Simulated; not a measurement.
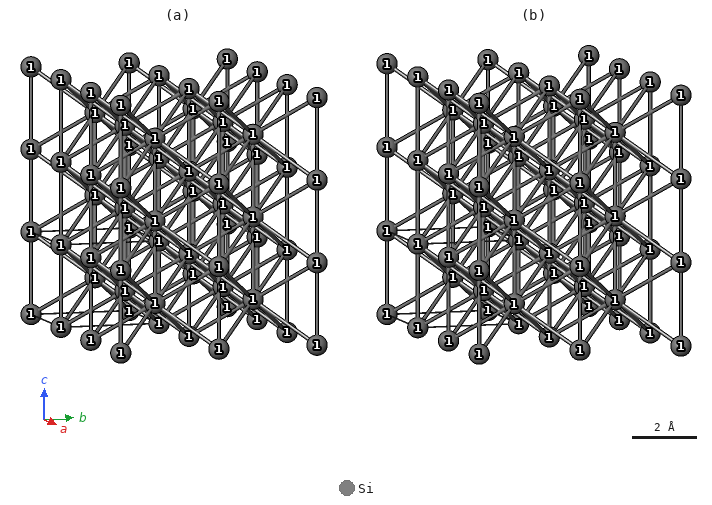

Left: a symmetric starting cell of Si. Right: the same structure after one change, at the same scale. Style: ball-and-stick. Shown: the conventional cell (2 times the calculation's cell), repeated 3 × 2 × 3 with one cell outlined, slightly off an axis. Lengths and directions refer to the drawn axes.

These are results of DFT PBE, scalar-relativistic, plane waves, PAW, not measurements. (plane-wave cutoff 420 eV; k-point mesh 20 × 20 × 20; occupations gaussian; smearing width 0.1 eV; no spin polarisation)

Question: What was changed?

Answer: The cell is strained by +1.3 % along c and +2.8 % across it (volume +6.9 %), the atoms keeping their fractional coordinates. No relaxation follows. The starting cell wasn't computed here and needn't be at equilibrium, so the pressure needn't be due to the change alone.

Question: And its effect?

Answer: The pressure is −2.4 GPa (not all of it need come from the change, since the unchanged cell can be under pressure at this level too). The principal stresses (compression positive) are −3.2 GPa along c and −2.0 GPa across it. All forces vanish by symmetry. Some distances before and after: Si–Si 2.653 → 2.716 Å, Si–Si 2.641 → 2.674 Å. The space group stays I4/mmm (No. 139).

Timing: the PBE single point behind this took 3.7 s of wall time on one thread (processor not recorded). The program was a development build.
